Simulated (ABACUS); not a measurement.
## Energy of GaP along an even scaling of the cell

System: GaP (P6₃mc, 4 atoms in the cell).
Method: Kohn-Sham DFT of a periodic cell, PBEsol, PseudoDojo NC SR 0.4.1 PBEsol standard, no spin polarisation (ABACUS 3.10.1).

The 7 runs differ only in the geometry, by an even scaling of the cell at fixed fractional positions. The structure derives from a Materials Project entry.

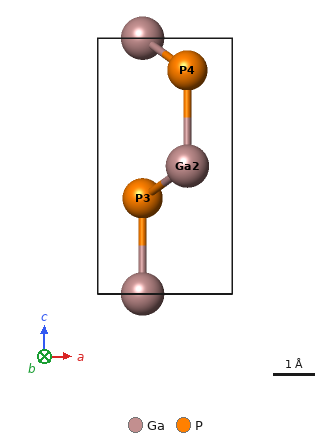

Figure 1. The structure of run 4 (ball-and-stick view of the cell of the calculation, along the b axis; atoms are numbered from 1 in the order of the input). An atom can appear more than once, as a periodic image.

**Input file of run 4**
```
INPUT_PARAMETERS
suffix              GaP
calculation         scf
basis_type          pw
pseudo_dir          ./
symmetry            1
dft_functional      pbesol
ecutwfc             81
pseudo_rcut         7
nspin               1
nbands              22
ks_solver           dav
smearing_method     fd
smearing_sigma      0.00367493
scf_thr             1e-08
scf_nmax            100
mixing_type         broyden
mixing_beta         0.7
cal_force           1
cal_stress          1
kpar                4
```

**File STRU of run 4**
```
ATOMIC_SPECIES
Ga 69.7230 Ga.upf
P 30.9738 P.upf

LATTICE_CONSTANT
1.8897261246

LATTICE_VECTORS
3.8417188846 0.0000000000 0.0000000000
-1.9208594423 3.3270261483 0.0000000000
0.0000000000 0.0000000000 6.3329327300

ATOMIC_POSITIONS
Direct

Ga
0.0
2
0.3333333333 0.6666666667 0.0000544900 1 1 1
0.6666666667 0.3333333333 0.5000544900 1 1 1

P
0.0
2
0.3333333333 0.6666666667 0.3739455100 1 1 1
0.6666666667 0.3333333333 0.8739455100 1 1 1
```

**File KPT of run 4**
```
K_POINTS
0
Gamma
8 8 4 0 0 0
```

Command:
```bash
OMP_NUM_THREADS=1 mpirun -np 4 abacus > log
```

Lattice vectors (Å) and fractional positions of run 4:
```
   3.841719    0.000000    0.000000
  -1.920859    3.327026    0.000000
   0.000000    0.000000    6.332933
Ga  0.333333  0.666667  0.000054
Ga  0.666667  0.333333  0.500054
P   0.333333  0.666667  0.373946
P   0.666667  0.333333  0.873946
```

Run 5 differs from it as follows:
```diff
-3.8417188846 0.0000000000 0.0000000000
--1.9208594423 3.3270261483 0.0000000000
-0.0000000000 0.0000000000 6.3329327300
+3.8671614730 0.0000000000 0.0000000000
+-1.9335807365 3.3490600762 0.0000000000
+0.0000000000 0.0000000000 6.3748739041
```

**Results, with one run withheld**

```tsv
run	volume per atom (Å³)	free energy per atom, from the lowest run given (meV)	pressure (GPa)	gap on the mesh (eV)
1	19.022	17.02	5.30	1.32
2	19.427	6.35	3.13	1.35
3	19.831	0.85	1.21	1.32
4	20.236	0.00	−0.53	1.27
5	20.641	?	?	?
6	21.046	10.32	−3.48	1.17
7	21.450	20.68	−4.72	1.13
```

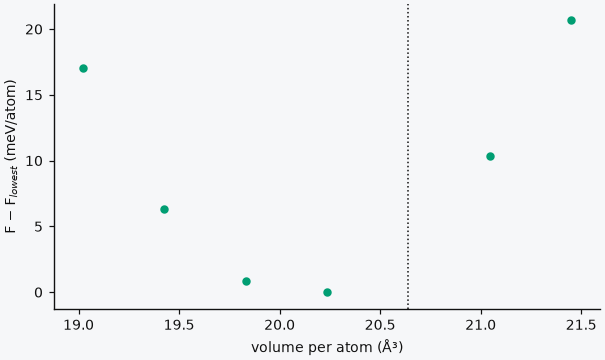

Figure 2. Free energy per atom of the runs given; the dotted line marks run 5.

Fit the runs given and predict run 5.

A cubic polynomial in V^(−2/3) (the Birch–Murnaghan form), fitted to the 6 runs given, misses them by at most 0.01 meV per atom. With x = V^(−2/3) − 0.13510 Å⁻², it reads F = −0.19703 − 150.19 x + 6.5213e+05 x² + 9.7303e+05 x³ (meV per atom). At run 5 it gives 3.29 meV per atom, and the run itself gives 3.30. The slope of the fit gives a pressure −dF/dV of −2.07 GPa there, and the run prints −2.09 GPa. The fit has its minimum at 20.112 Å³ per atom, where V d²F/dV² gives 84.5 GPa. Cell shape and fractional positions are held, so this is the stiffness under even scaling; the relaxed bulk modulus wasn't computed. The gap on the mesh lies between 1.13 eV (run 7) and 1.35 eV (run 2); run 5 has 1.22 eV. These are gaps of this functional on this mesh, which can miss the band edges; they aren't the measured gap.

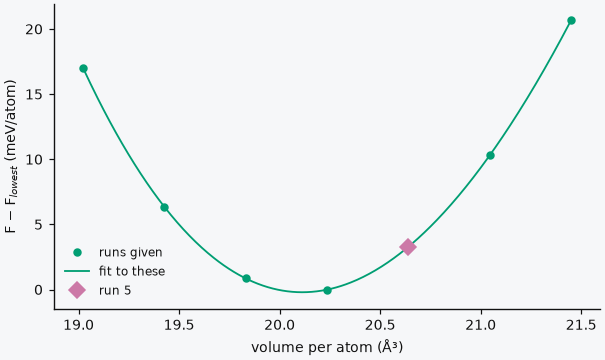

Figure 3. The fit and the withheld run.

**Some lines of the output (run 5)**
```
[...]
                             Volume (A^3) = 82.5632
 E_Fermi        0.5576144581         7.5867339178
 E_Fermi        0.5860994532         7.9742921579
 E_Fermi        0.5843239850         7.9501356743
 E_Fermi        0.5869635994         7.9860494709
 E_Fermi        0.5871870878         7.9890901855
 E_Fermi        0.5872417130         7.9898333996
 E_Fermi        0.5872362129         7.9897585679
 E_KS(sigma->0) -333.2056000824      -4533.4947666305
 E_Fermi        0.5872477637         7.9899157236
 final etot is -4533.4947667 eV
 EFERMI = 7.9899157236 eV
 TOTAL-PRESSURE: -20.850023 KBAR
 !FINAL_ETOT_IS -4533.4947666732878133 eV
```

Timing: 7 timed runs behind this (PBEsol equation of state; inputs of 4 atoms) needed 18 to 25 s of wall time each (median 23 s), on 4 MPI ranks of Intel Xeon 6975P-C (Granite Rapids). The hosts were shared with other jobs, which can slow a run.
